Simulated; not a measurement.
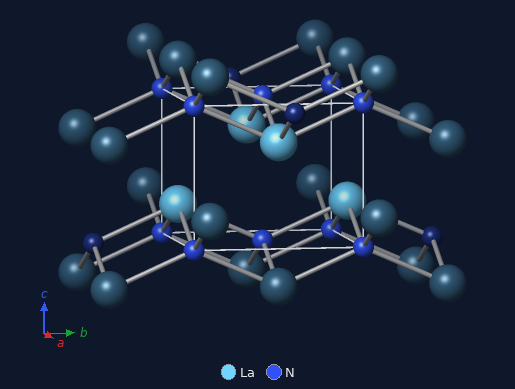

LaN, space group P4/nmm (No. 129), a = 4.458 Å, b = 4.458 Å, c = 3.756 Å, α = 90.00°, β = 90.00°, γ = 90.00°. An orthographic ball-and-stick view of the structure, slightly off an axis. The edges of the conventional unit cell are marked. Bonded atoms from the next cells complete the picture, in fainter colours. The cell is a structure listed in the Materials Project. It needn't be the stable form of this composition.

One fixed geometry was run with a growing Hubbard U on La f. Alike in all runs: unnamed code; functional PBEsol; potentials built-in PAW; cutoff 420 eV; k mesh 6 × 6 × 7 on the run's cell of 4 atoms; occupations fermi-dirac, width 0.05 eV; no spin polarisation; no spin-orbit coupling.

| U (eV) | gap (eV) | pressure (GPa) |
| --- | --- | --- |
| 0 | 1.63 | -4.1 |
| 1 | 1.56 | -3.6 |
| 2 | 1.49 | -3.0 |
| 3 | 1.44 | -2.5 |
| 4 | 1.39 | -1.9 |
| 5 | 1.34 | -1.4 |
| 6 | ? | ? |
| 8 | 1.25 | 0.1 |

Question: What would you expect at U = 6 eV?

Answer: At U = 6 eV the run gave a gap of 1.31 eV and a pressure of -0.8 GPa. A straight line between the neighbouring rows gives 1.31 eV, which is close.

Total energies at different U can't be compared. Gaps are the least found on the k-mesh, which misses some points of high symmetry; where the band edges lie there, the true gap is smaller, at times by an eV.

Time and hardware: 8 timed runs behind this (inputs of 4 atoms) needed 18 to 34 s of wall time each (median 27 s), on one thread of Intel Xeon at 2.3 GHz. Launch command: `dft run input.yaml --threads 1 --pin off --max-ram 3584MiB --backend cpu --events-out ev --progress --plain --runs-dir out`. The hosts were shared with other jobs. The program was a development build.
